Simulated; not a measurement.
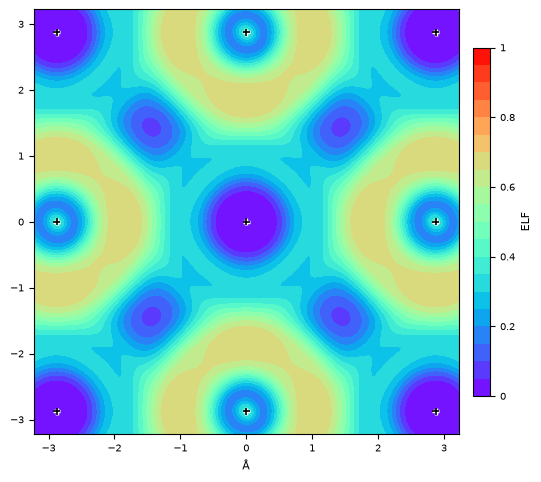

The electron localisation function on a plane through atoms (crosses mark nuclei in the plane).

Theory: DFT r2SCAN, scalar-relativistic, plane waves, PAW.

Candidates:
A. KVF3, a = 4.17 Å, b = 4.17 Å, c = 4.17 Å, α = 90.00°, β = 90.00°, γ = 90.00°. Space group Pm-3m; changed on purpose from its base cell (volume × 1.03); computed pressure about −2 GPa in this cell; spin-polarised.
B. SnAs, a = 5.75 Å, b = 5.75 Å, c = 5.75 Å, α = 90.00°, β = 90.00°, γ = 90.00°. Space group Fm-3m; computed without spin polarisation.

> Which candidate gave the map?

Candidate B: SnAs on the (010) plane of the conventional cell, which holds Sn and As. Sn–As (2.87 Å): the ELF is about 0.55 at the midpoint.

Cost: of two timed runs behind this (inputs of 2 to 5 atoms), the shorter took 8.2 s of wall time and the longer 33 s, on 1 to 4 threads of Intel Xeon Platinum 8375C (Ice Lake), where recorded. Some hosts were shared, and the program was a development build.
